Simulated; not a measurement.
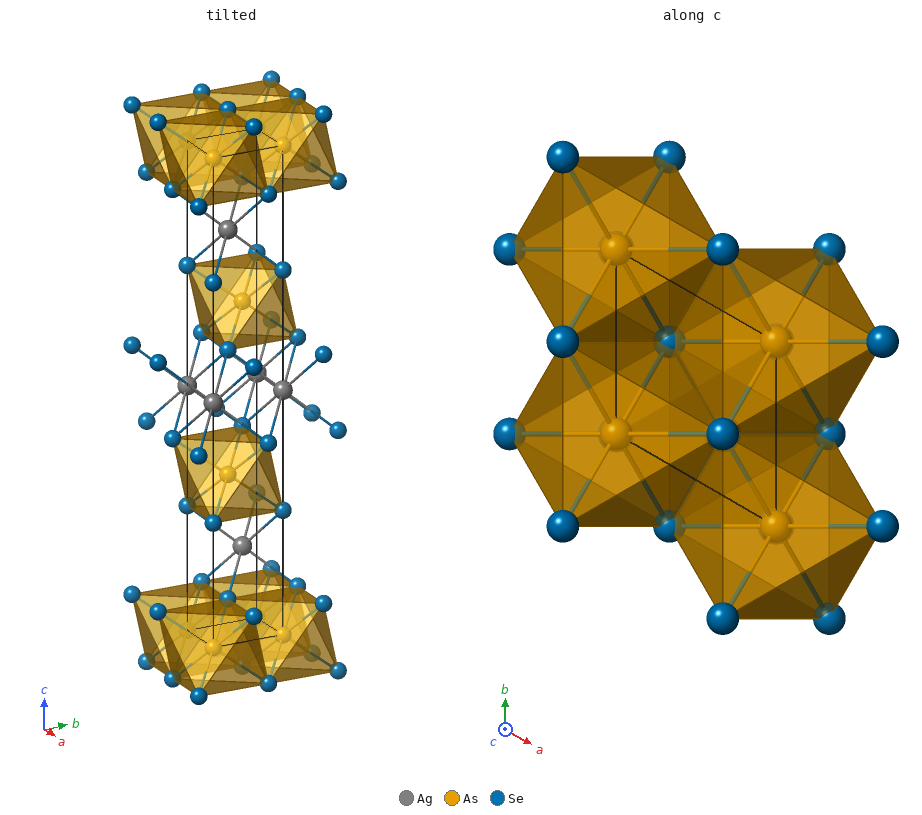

This polyhedral model is shown slightly off an axis and along the c axis. One conventional unit cell is framed, with atoms on its boundary repeated. A few atoms beyond the faces are included.

AgAsSe₂, space group R-3m (No. 166), a = 3.89 Å, b = 3.89 Å, c = 19.59 Å, α = 90.00°, β = 90.00°, γ = 120.00°.

All computed values are from the program, DFT, HSE06, plane waves, PAW. Settings: a kinetic-energy cutoff of 420 eV, k-points about 0.47 Å⁻¹ apart, Fermi-Dirac smearing of 0.02 eV, no spin polarisation.

> What is the band gap, if any?

A semiconductor at this level, with a gap of 0.43 eV, indirect; the smallest direct gap is 1.56 eV.

> How far is the cell from zero pressure?

The computed pressure is -0.5 GPa (stretched: it would shrink).

Starting structure: a structure as deposited in the Crystallography Open Database. Earlier steps of the study may have refined or changed the cell and positions. The program was used for an electronic-structure calculation on it.

The HSE06 single point behind this (4 atoms in its input) needed 34 s on 4 threads (processor not recorded). Command: `dft run input.yaml --threads 4 --pin off --max-ram 3686MiB --backend cpu --events-out ev --progress --plain --runs-dir out`. The program was a development build.
